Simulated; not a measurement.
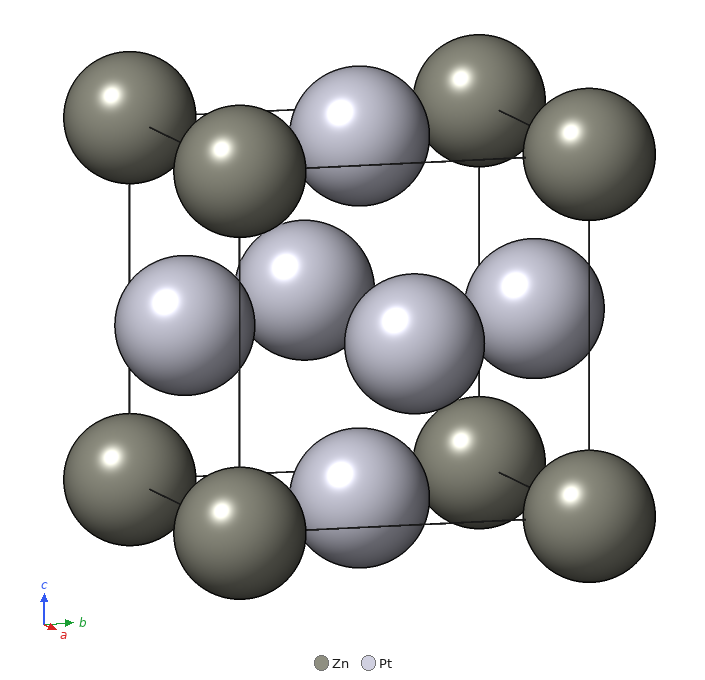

Spheres-only model, viewed slightly off an axis. The conventional unit cell is outlined; an atom on or near a face, edge or corner is repeated at each equivalent position. Cell: a = 3.93 Å, b = 3.93 Å, c = 3.93 Å, α = 90.00°, β = 90.00°, γ = 90.00°.

Origin of the cell: a structure as deposited in the Crystallography Open Database. Earlier steps of the study may have refined or changed the cell and positions. An electronic-structure calculation with the program was run on it.

What structure is drawn here?

Answer. The formula is ZnPt3. Space group: Pm-3m (No. 221). Lattice: primitive cubic. The arrangement is known as Cu₃Au (L1₂) type. The cell has 4 atoms, namely 1 Zn, 3 Pt. The Zn atoms are each bonded to twelve Pt in a cuboctahedral arrangement at about 2.8 Å. Each Pt has eight Pt and four Zn in a cuboctahedral arrangement (about 2.8 Å to Pt, 2.8 Å to Zn).

The numbers come from an electronic-structure code, DFT PBE, scalar-relativistic, plane waves, PAW, using plane-wave cutoff 420 eV, the zone sampled with 12×12×12 points, Gaussian smearing of 0.1 eV, no spin polarisation.

Predict the gap.

Answer. A metal: bands cross the Fermi level.

Give the Bader charge of each element.

Answer. Zn +0.75 e; Pt -0.25 e.

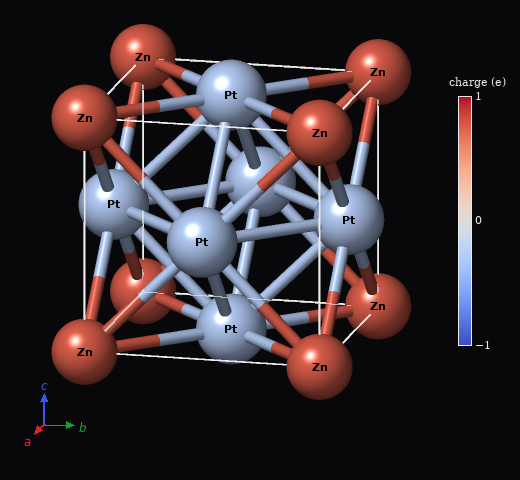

The atoms coloured by those charges. The run's cell of 4 atoms is drawn.

Has the structure come to rest?

Answer. Yes. All forces vanish to within 0.01 eV/Å. The pressure is 0.0 GPa, close to zero.

Run time: the PBE single point behind this (4 atoms in its input) took 59 s on one thread of Arm Neoverse V1. Command: `dft run input.yaml --threads 1 --pin off --max-ram 2560MiB --backend cpu --events-out ev --progress --plain --runs-dir out`. The host was shared with other jobs. The program was a development build.
